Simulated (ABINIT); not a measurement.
Optical-spectrum calculation, with input and output: Ti₂C (part 1 of 2)

Ti₂C (R-3m, 3 atoms in the cell), computed with Kohn-Sham DFT of a periodic cell, PBEsol, PseudoDojo NC SR PBEsol v0.4.1 standard, no spin polarisation (ABINIT 10.8.3).

The structure derives from a Materials Project entry.

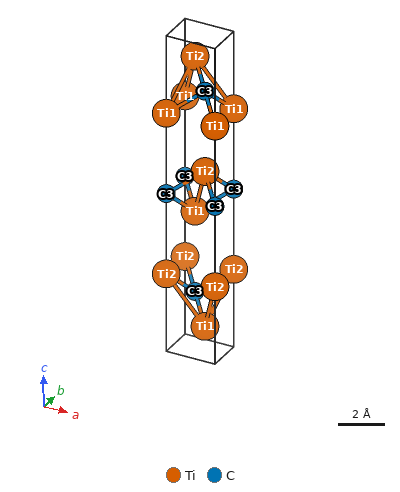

**Figure 1.** The input geometry (ball-and-stick view of the cell 3 times as large as that of the calculation, set on its symmetry axes, seen slightly off an axis; atoms are numbered from 1 in the order of the input). An atom can appear more than once, as a periodic image.

Key numbers

- outcome: converged
- space group (tolerance 0.01 Å): R-3m (166)
- electrons treated: 28
- free energy: −3392.8530 eV
- Fermi energy: 9.753 eV
- gap on the k-point mesh: none (metallic)
- pressure: −4.76 GPa
- largest force (length of the vector): 0.188 eV/Å
- hardware: 4 threads of Intel Xeon (Sapphire Rapids), 64 GiB of memory available, shared host
- wall time: 8.3 min (CPU time 33 min)
- peak memory: 3.2 GiB

Remarks

Further notes kept with the run: Slow version without MPI-IO support. Processors send data to master. Points of doubt noted for this run: no intraband term.

Input
```
ndtset 3

pp_dirpath "./"
pseudos "Ti.upf, C.upf"

acell 9.6980666236 9.6980666236 9.6980666236
rprim
     0.3002142299     0.1733287664     0.9379917670
    -0.3002142299     0.1733287664     0.9379917670
     0.0000000000    -0.3466575329     0.9379917670
ntypat 2
znucl 22 6
natom 3
typat 1 1 2
xred
   0.7545021700   0.7545021700   0.7545021700
   0.2454978300   0.2454978300   0.2454978300
            1/2            1/2            1/2

ecut 1034.032677 eV

ngkpt 12 12 12
nshiftk 1
shiftk 0.0 0.0 0.0
istwfk *1

ixc -116133

occopt 3
tsmear 0.00183747

nstep 80

iomode 3
prteig 0
prtebands 0

nband1 18
tolvrs1 1.0e-12
prtden1 1
prtwf1 0
kptopt1 1

iscf2 -3
getden2 1
nband2 26
nbdbuf2 4
tolwfr2 1.0e-12
nstep2 120
prtden2 0
kptopt2 1

optdriver3 8
wfk_task3 "wfk_optics_fullbz"
getwfk3 2
nband3 22
kptopt3 1
prtevk3 1
inclvkb3 2
```

File optic.abi
```
&FILES
 ddkfile_1 = 'runo_DS3_1_EVK.nc',
 ddkfile_2 = 'runo_DS3_2_EVK.nc',
 ddkfile_3 = 'runo_DS3_3_EVK.nc',
 wfkfile = 'runo_DS3_WFK.nc'
/
&PARAMETERS
 broadening = 0.003675,
 domega = 0.002,
 maxomega = 0.8,
 scissor = 0.000000,
 tolerance = 0.002
/
&COMPUTATIONS
 num_lin_comp = 2,
 lin_comp = 11,33,
 num_nonlin_comp = 0
/
```

Launched with:
```bash
mpirun --bind-to none -np 4 abinit run.abi > log 2>&1
optic optic.abi > optic.log 2>&1
```

Output
```
.Version 10.8.3 of ABINIT
 DATASET    1 : space group R-3 m (#166); Bravais hR (rhombohedral)
================================================================================
 Values of the parameters that define the memory need for DATASET  1.
     intxc =       0    ionmov =       0      iscf =       7    lmnmax =       6
     lnmax =       6     mgfft =      54  mpssoang =       3    mqgrid =    3001
     natom =       3  nloc_mem =       1    nspden =       1   nspinor =       1
    nsppol =       1      nsym =      12    n1xccc =    2501    ntypat =       2
    occopt =       3   xclevel =       2
       mpw =        3013          nfft =      157464          nkpt =         189
================================================================================
================================================================================

 DATASET    2 : space group R-3 m (#166); Bravais hR (rhombohedral)
================================================================================
 Values of the parameters that define the memory need for DATASET  2.
     intxc =       0    ionmov =       0      iscf =      -3    lmnmax =       6
     lnmax =       6     mgfft =      54  mpssoang =       3    mqgrid =    3001
     natom =       3  nloc_mem =       1    nspden =       1   nspinor =       1
    nsppol =       1      nsym =      12    n1xccc =    2501    ntypat =       2
    occopt =       3   xclevel =       2
       mpw =        3013          nfft =      157464          nkpt =         189
================================================================================
================================================================================

 DATASET    3 : space group R-3 m (#166); Bravais hR (rhombohedral)
================================================================================
 Values of the parameters that define the memory need for DATASET  3.
     intxc =       0    ionmov =       0      iscf =       7    lmnmax =       6
     lnmax =       6     mgfft =      54  mpssoang =       3    mqgrid =    3001
     natom =       3  nloc_mem =       1    nspden =       1   nspinor =       1
    nsppol =       1      nsym =      12    n1xccc =    2501    ntypat =       2
    occopt =       3   xclevel =       2
       mpw =        3013          nfft =      157464          nkpt =         189
================================================================================
================================================================================

--------------------------------------------------------------------------------
------------- Echo of variables that govern the present computation ------------
--------------------------------------------------------------------------------
 -outvars: echo values of preprocessed input variables --------
            acell      9.6980666236E+00  9.6980666236E+00  9.6980666236E+00 Bohr
              amu      4.78800000E+01  1.20110000E+01
             ecut      3.80000000E+01 Hartree
           getden1          0
           getden2          1
           getden3          0
           getwfk1          0
           getwfk2          0
           getwfk3          2
             iscf1          7
             iscf2         -3
             iscf3          7
                       outvar_i_n : Printing only first  50 k-points.
              ixc     -116133
           jdtset        1    2    3
                       outvar_i_n : Printing only first  50 k-points.
         kptrlatt       12    0    0      0   12    0      0    0   12
          kptrlen      6.98759425E+01
            natom           3
            nband1         18
            nband2         26
            nband3         22
           nbdbuf1          0
           nbdbuf2          4
           nbdbuf3          0
           ndtset           3
            ngfft          54      54      54
             nkpt         189
            nstep1         80
            nstep2        120
            nstep3         80
             nsym          12
           ntypat           2
                       prtocc : prtvol=0, do not print more k-points.
                       prtocc : prtvol=0, do not print more k-points.
                       prtocc : prtvol=0, do not print more k-points.
           occopt           3
        optdriver1          0
        optdriver2          0
        optdriver3          8
           prtden1          1
           prtden2          0
           prtden3          1
        prtebands           0
           prteig           0
           prtevk1          0
           prtevk2          0
           prtevk3          1
            prtwf1          0
            prtwf2          1
            prtwf3          1
            rprim      3.0021422990E-01  1.7332876640E-01  9.3799176700E-01
                      -3.0021422990E-01  1.7332876640E-01  9.3799176700E-01
                       0.0000000000E+00 -3.4665753290E-01  9.3799176700E-01
          spgroup         166
           tolvrs1     1.00000000E-12
           tolvrs2     0.00000000E+00
           tolvrs3     0.00000000E+00
           tolwfr1     0.00000000E+00
           tolwfr2     1.00000000E-12
           tolwfr3     0.00000000E+00
           tsmear      1.83747000E-03 Hartree
            typat      1  1  2
         wfk_task1          0
         wfk_task2          0
         wfk_task3          7
                       outvars : Printing only first  50 k-points.
           xangst     -1.5873936484E-16 -3.8721009535E-10  1.0895999392E+01
                      -1.7900886733E-17 -1.2598937801E-10  3.5453101565E+00
                      -5.3550914695E-17 -2.5659987418E-10  7.2206547743E+00
            xcart     -2.9997392495E-16 -7.3172103340E-10  2.0590454719E+01
                      -3.3827773336E-17 -2.3808541921E-10  6.6996652272E+00
                      -1.0119656257E-16 -4.8490348615E-10  1.3645059973E+01
             xred      7.5450217000E-01  7.5450217000E-01  7.5450217000E-01
                       2.4549783000E-01  2.4549783000E-01  2.4549783000E-01
                       5.0000000000E-01  5.0000000000E-01  5.0000000000E-01
            znucl       22.00000    6.00000

================================================================================

 chkinp: Checking input parameters for consistency, jdtset=   1.

 chkinp: Checking input parameters for consistency, jdtset=   2.

 chkinp: Checking input parameters for consistency, jdtset=   3.

================================================================================
== DATASET  1 ==================================================================

--- !DatasetInfo
iteration_state: {dtset: 1, }
dimensions: {natom: 3, nkpt: 189, mband: 18, nsppol: 1, nspinor: 1, nspden: 1, mpw: 3013, }
cutoff_energies: {ecut:  38.0, pawecutdg:  -1.0, }
electrons: {nelect:   2.80000000E+01, charge:   0.00000000E+00, occopt:   3.00000000E+00, tsmear:   1.83747000E-03, }
meta: {optdriver: 0, ionmov: 0, optcell: 0, iscf: 7, paral_kgb: 0, }
...

 Real(R)+Recip(G) space primitive vectors, cartesian coordinates (Bohr,Bohr^-1):
 R(1)=  2.9114976  1.6809539  9.0967066  G(1)=  0.1717329  0.0991501  0.0366433
 R(2)= -2.9114976  1.6809539  9.0967066  G(2)= -0.1717329  0.0991501  0.0366433
 R(3)=  0.0000000 -3.3619078  9.0967066  G(3)=  0.0000000 -0.1983001  0.0366433
 Unit cell volume ucvol=  2.6712079E+02 bohr^3
 Angles (23,13,12)=  3.49409414E+01  3.49409414E+01  3.49409414E+01 degrees

 getcut: wavevector=  0.0000  0.0000  0.0000  ngfft=  54  54  54
         ecut(hartree)=     38.000   => boxcut(ratio)=   2.00666

--- Pseudopotential description ------------------------------------------------
- pspini: atom type   1  psp file is ./Ti.upf
  22.00000  12.00000  180301                  znucl, zion, pspdat
12 -116133 2 -1 1586                          pspcod,pspxc,lmax,lloc,mmax
     nproj     2     2     2

- pspini: atom type   2  psp file is ./C.upf
   6.00000   4.00000  180301                  znucl, zion, pspdat
12 -116133 1 -1 1248                          pspcod,pspxc,lmax,lloc,mmax
     nproj     2     2     0

   9.48849890E+02                                ecore*ucvol(ha*bohr**3)
--------------------------------------------------------------------------------

================================================================================

--- !BeginCycle
iteration_state: {dtset: 1, }
solver: {iscf: 7, nstep: 80, nline: 4, wfoptalg: 0, }
tolerances: {tolvrs: 1.00E-12, }
...

     iter   Etot(hartree)      deltaE(h)  residm     vres2
 ETOT  1  -124.07727691030    -1.241E+02 1.999E-01 8.930E+03
 ETOT  2  -123.61088039541     4.664E-01 1.206E-01 1.478E+04
 ETOT  3  -124.67668001454    -1.066E+00 1.775E-02 3.403E+01
 ETOT  4  -124.68422291121    -7.543E-03 2.534E-02 1.087E+01
 ETOT  5  -124.68409265471     1.303E-04 6.578E-03 7.800E+00
 ETOT  6  -124.68492968687    -8.370E-04 7.641E-03 1.216E+00
 ETOT  7  -124.68503647328    -1.068E-04 3.611E-03 5.983E-02
 ETOT  8  -124.68504533328    -8.860E-06 3.432E-03 2.970E-03
 ETOT  9  -124.68504703938    -1.706E-06 6.043E-03 1.173E-03
 ETOT 10  -124.68504755121    -5.118E-07 3.506E-03 2.392E-04
 ETOT 11  -124.68504771169    -1.605E-07 4.696E-03 4.042E-06
 ETOT 12  -124.68504776097    -4.929E-08 1.999E-03 2.860E-05
 ETOT 13  -124.68504777866    -1.769E-08 2.274E-03 1.247E-07
 ETOT 14  -124.68504778434    -5.683E-09 1.327E-03 2.226E-06
 ETOT 15  -124.68504778643    -2.087E-09 1.362E-03 7.229E-09
 ETOT 16  -124.68504778713    -7.046E-10 6.172E-04 2.283E-07
 ETOT 17  -124.68504778739    -2.588E-10 8.057E-04 2.285E-08
 ETOT 18  -124.68504778749    -9.400E-11 6.461E-04 3.905E-08
 ETOT 19  -124.68504778753    -3.809E-11 8.792E-04 5.769E-10
 ETOT 20  -124.68504778753    -8.598E-12 6.416E-04 6.496E-09
 ETOT 21  -124.68504778754    -7.319E-12 8.738E-04 4.637E-10
 ETOT 22  -124.68504778754    -7.958E-13 5.766E-04 4.538E-08
 ETOT 23  -124.68504778755    -2.743E-12 7.914E-04 1.710E-09
 ETOT 24  -124.68504778755    -4.263E-14 4.719E-04 5.790E-09
 ETOT 25  -124.68504778755    -1.720E-12 6.603E-04 3.818E-09
 ETOT 26  -124.68504778755     8.527E-13 3.566E-04 2.089E-09
 ETOT 27  -124.68504778754     1.194E-12 5.163E-04 1.186E-09
 ETOT 28  -124.68504778754     2.160E-12 3.061E-04 1.341E-11
 ETOT 29  -124.68504778754    -7.816E-13 5.223E-04 9.198E-14

 At SCF step   29       vres2   =  9.20E-14 < tolvrs=  1.00E-12 =>converged.

 Cartesian components of stress tensor (hartree/bohr^3)
  sigma(1 1)=  1.68398294E-04  sigma(3 2)=  4.78549108E-13
  sigma(2 2)=  1.68398296E-04  sigma(3 1)=  0.00000000E+00
  sigma(3 3)=  1.48599541E-04  sigma(2 1)=  0.00000000E+00
```
